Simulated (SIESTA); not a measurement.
## SiC: 7 runs along one coordinate

System: SiC (F-43m, 2 atoms in the cell).
Method: Kohn-Sham DFT of a periodic cell, PBE, PseudoDojo 0.4 standard NC, numerical atomic orbitals, no spin polarisation (SIESTA 5.4.2).

The 7 runs differ only in the geometry, by an even scaling of the cell at fixed fractional positions. The structure derives from an entry of the Crystallography Open Database.

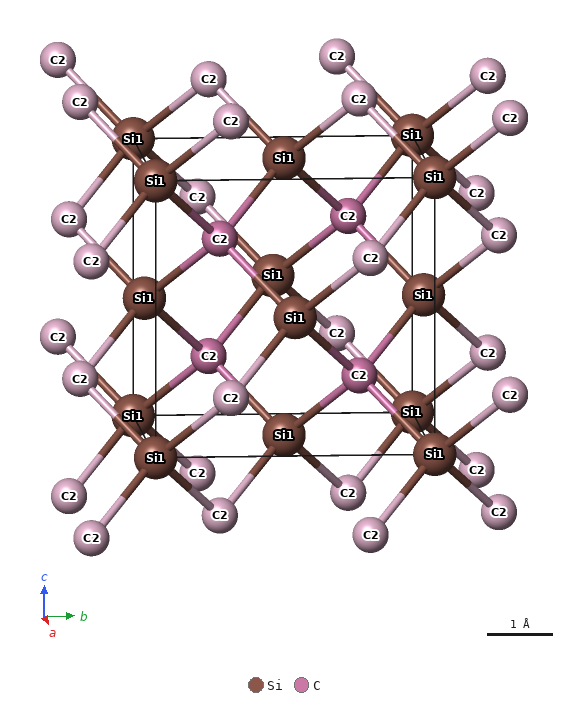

Figure 1. The structure of run 4 (ball-and-stick view of the cell 4 times as large as that of the calculation, set on its symmetry axes, seen at an oblique angle; neighbours outside the cell are drawn fainter; atoms are numbered from 1 in the order of the input).

### Input of run 4
```
SystemName                      SiC
SystemLabel                     SiC
NumberOfSpecies                 2
NumberOfAtoms                   2
%block ChemicalSpeciesLabel
  1  14 Si
  2   6 C
%endblock ChemicalSpeciesLabel

LatticeConstant                 1.0 Ang
%block LatticeVectors
     0.0000000000     2.1790000000     2.1790000000
     2.1790000000     0.0000000000     2.1790000000
     2.1790000000     2.1790000000     0.0000000000
%endblock LatticeVectors
AtomicCoordinatesFormat         Fractional
%block AtomicCoordinatesAndAtomicSpecies
     0.0000000000     0.0000000000     0.0000000000  1  Si
     0.7500000000     0.7500000000     0.7500000000  2  C
%endblock AtomicCoordinatesAndAtomicSpecies

%block kgrid.MonkhorstPack
   10   0   0  0.0
    0  10   0  0.0
    0   0  10  0.0
%endblock kgrid.MonkhorstPack
XC.Functional                   GGA
XC.Authors                      PBE
PAO.BasisSize                   DZP
PAO.EnergyShift                 0.002 Ry
Mesh.Cutoff                     500 Ry
OccupationFunction              FD
ElectronicTemperature           0.05 eV
MaxSCFIterations                120
SCF.MustConverge                false
SCF.Mixer.Method                Pulay
SCF.Mixer.Weight                0.25
SCF.Mixer.History               8
SCF.DM.Tolerance                5.0e-05
SCF.H.Tolerance                 1.0e-03 eV
WriteForces                     true
Charge.Mulliken                 end
```

Command:
```bash
siesta SiC.fdf > SiC.out 2>&1
```

Run 6 differs from it as follows:
```diff
-     0.0000000000     2.1790000000     2.1790000000
-     2.1790000000     0.0000000000     2.1790000000
-     2.1790000000     2.1790000000     0.0000000000
+     0.0000000000     2.2076743409     2.2076743409
+     2.2076743409     0.0000000000     2.2076743409
+     2.2076743409     2.2076743409     0.0000000000
```

### Results, with one run withheld

```csv
run,volume per atom (Å³),"free energy per atom, from the lowest run given (meV)",pressure (GPa),gap on the mesh (eV)
1,9.725,61.54,23.12,1.29
2,9.932,35.64,17.08,1.31
3,10.139,17.26,11.52,1.33
4,10.346,5.60,6.64,1.35
5,10.553,0.00,2.10,1.37
6,10.760,?,?,?
7,10.967,5.30,−5.84,1.40
```

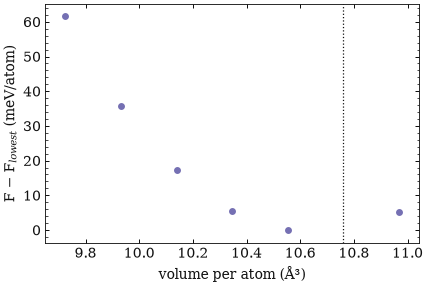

Figure 2. Free energy per atom of the runs given; the dotted line marks run 6.

What should run 6 give?

A cubic polynomial in V^(−2/3) (the Birch–Murnaghan form), fitted to the 6 runs given, misses them by at most 0.04 meV per atom. With x = V^(−2/3) − 0.21174 Å⁻², it reads F = 9.4492 + 3865.3 x + 3.7064e+05 x² − 2.1873e+05 x³ (meV per atom). At run 6 it gives 0.11 meV per atom, and the run itself gives 0.09. The slope of the fit gives a pressure −dF/dV of −2.10 GPa there, and the run prints −2.13 GPa. The fit has its minimum at 10.653 Å³ per atom, where V d²F/dV² gives 213 GPa: the bulk modulus at this level, since symmetry fixes the shape and the positions. The gap on the mesh goes, without turning, from 1.29 eV in run 1 to 1.40 eV in run 7; run 6 has 1.38 eV. These are gaps of this functional on this mesh, which can miss the band edges; they aren't the measured gap.

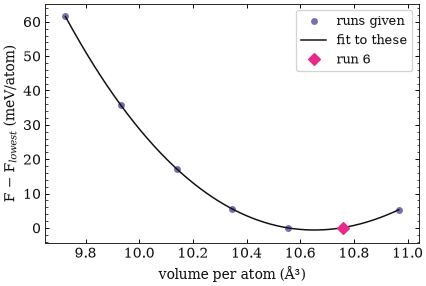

Figure 3. The fit and the withheld run.

### Some lines of the output (run 6)
```
[...]
outcell: Cell volume (Ang**3)        :     21.5196
stepf: Fermi-Dirac step function
siesta: Etot    =      -277.094356
siesta: FreeEng =      -277.094356
        iscf     Eharris(eV)        E_KS(eV)     FreeEng(eV)     dDmax    Ef(eV) dHmax(eV)
siesta: E_KS(eV) =             -279.1448
siesta: E_KS - E_eggbox =      -279.1448
siesta: Etot    =      -279.144751
siesta: FreeEng =      -279.144751
siesta:         Fermi =      -6.597503
siesta: Cell volume =         21.519641 Ang**3
    Orbital volume contribution        =           1.979058 eV
```

Notes: With a small basis of atomic orbitals these values can differ much from converged plane-wave results.

Time and hardware: 7 timed runs behind this (PBE single point; inputs of 2 atoms) took 55 to 65 s of wall time each (median 61 s), on one thread of Arm Neoverse V1. The hosts were shared with other jobs, which can slow a run.
